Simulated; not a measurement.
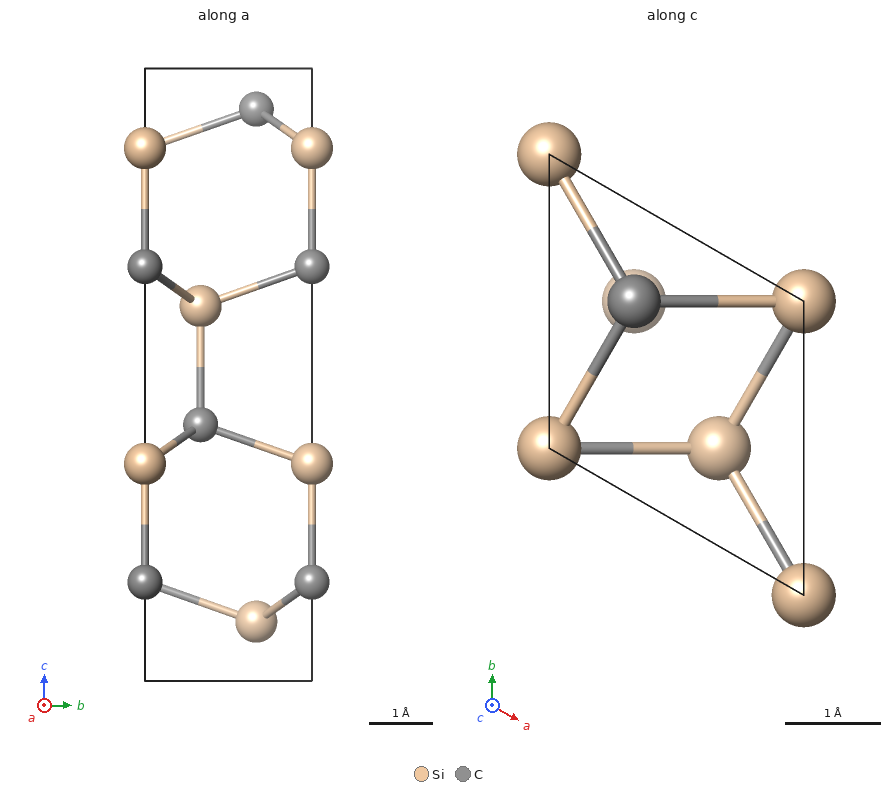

The structure above is drawn in ball-and-stick style and viewed along the a axis and along the c axis. The lines enclose the conventional unit cell; boundary atoms appear with their images.

SiC, space group P3m1 (No. 156), a = 3.09 Å, b = 3.09 Å, c = 9.83 Å, α = 90.00°, β = 90.00°, γ = 120.00°.

Computational set-up: DFT PBE, scalar-relativistic, plane waves, PAW, a plane-wave cutoff of 420 eV, k-points about 0.23 Å⁻¹ apart, Gaussian smearing of 0.05 eV, no spin polarisation.

Metal, semiconductor or insulator?

Answer. A semiconductor at this level, with a gap of 1.97 eV on the k-mesh (the true edges may lie between mesh points, so the gap can be somewhat smaller).

What is the pressure at this volume?

Answer. The computed pressure is 10.9 GPa (compressed: it would expand). The stress isn't hydrostatic: its largest component is 31.6 GPa in size.

The initial geometry was a structure listed in the Materials Project. The crystal was then opened or pressed together across a cut. It was the input of a calculation with the program.

At this level of theory the run's own cell isn't at rest (compressed, at 11 GPa and forces up to 8.9 eV/Å), so its distances can differ from those at equilibrium, the more so the softer the solid.

Time and hardware: the PBE single point behind this (8 atoms in its input) took 2.7 s of wall time on 2 threads of Arm Neoverse V2, with a peak memory of 0.32 GiB. The command was `dft run input.yaml --threads 2 --pin off --max-ram 5120MiB --backend cpu --events-out ev --progress --plain --runs-dir out`. The host was shared, and the program was a development build.
